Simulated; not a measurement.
Cell and atoms:

```
S Mo
1.0
     3.19840    0.00000    0.00000
    -1.59920    2.76989    0.00000
     0.00000    0.00000   32.41157
S Mo
2 1
Direct
  0.00000 0.00000 0.45145
  0.33333 0.66667 0.54855
  0.66667 0.33333 0.50000
```

Question: Summarise the structure in words.

Answer: Chemical formula MoS₂. Cell content 1 Mo, 2 S; Z = 1. The polyhedra are MoS6 octahedra; they share edges. Each S is bonded to three Mo in a trigonal pyramidal arrangement at 2.43 Å. Around each Mo lie six S in a distorted octahedral arrangement at 2.43 Å. Some metal-metal contacts may not be counted. The contacts within bonding distance build MoS2 layers parallel to (001).

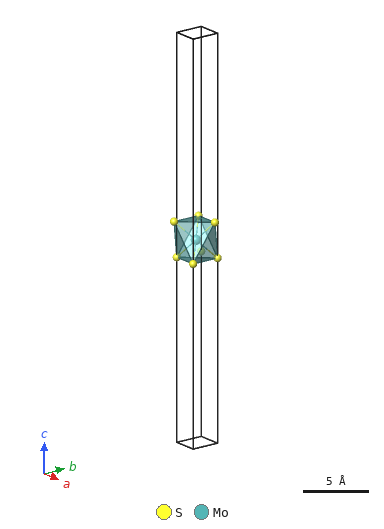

We look at a polyhedral model of the crystal slightly off an axis. The wireframe shows the simulation cell. Some atoms of the next cells are drawn as well. Colours: molybdenum teal, sulfur yellow.

Origin of the cell: a structure based on an entry of the Crystallography Open Database, from which a slab or single sheet was cut. The cell was then strained or its atoms displaced on purpose. The atoms were relaxed in a fixed cell with DFT PBE+D3(BJ), scalar-relativistic, plane waves, PAW.

Timing: the PBE+D3(BJ) relaxation behind this (3 atoms in its input) took 22 s of wall time on 2 threads of AMD EPYC 7R43 (Zen 3), with a peak memory of 0.63 GiB. The command was `dft run input.yaml --threads 2 --pin off --max-ram 5120MiB --backend cpu --events-out ev --progress --plain --runs-dir out`. The host was shared, and the program was a development build.
